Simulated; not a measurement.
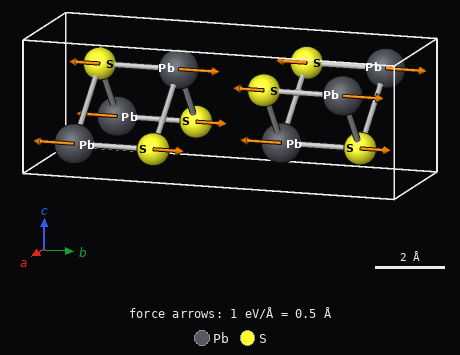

A changed version of a symmetric starting cell of PbS (made from another compound by putting Pb in place of Ge), with the computed forces as orange arrows. Besides, all lengths are scaled by −3.1 % (volume −8.9 %). Style: ball-and-stick. Shown: the conventional cell (2 times the calculation's cell), slightly off an axis. Lengths and directions refer to the drawn axes.

All numbers below come from an electronic-structure code, DFT PBE, scalar-relativistic, plane waves, PAW. Settings: plane-wave cutoff 420 eV; k-point mesh 8 × 8 × 8; occupations gaussian; smearing width 0.02 eV; no spin polarisation.

> Where do the forces point?

The atoms keep their fractional coordinates. No relaxation follows. The starting cell wasn't computed here and needn't be at equilibrium, so the pressure needn't be due to the change alone. The pressure is 16.5 GPa (not all of it need come from the change, since the unchanged cell can be under pressure at this level too). The principal stresses (compression positive) are 21.4 GPa along b, 14.2 GPa along c, 13.8 GPa along a. The largest forces, 2.6 eV/Å, act on 2 Pb atoms of the calculation's cell. Among the bonded contacts that change: Pb–S 2.925 → 2.836 Å, Pb–S 2.514 → 2.437 Å. The space group stays Cmcm (No. 63).

Timing: the PBE single point behind this (4 atoms in its input) took 18 s of wall time on one thread (processor not recorded). The program was a development build.
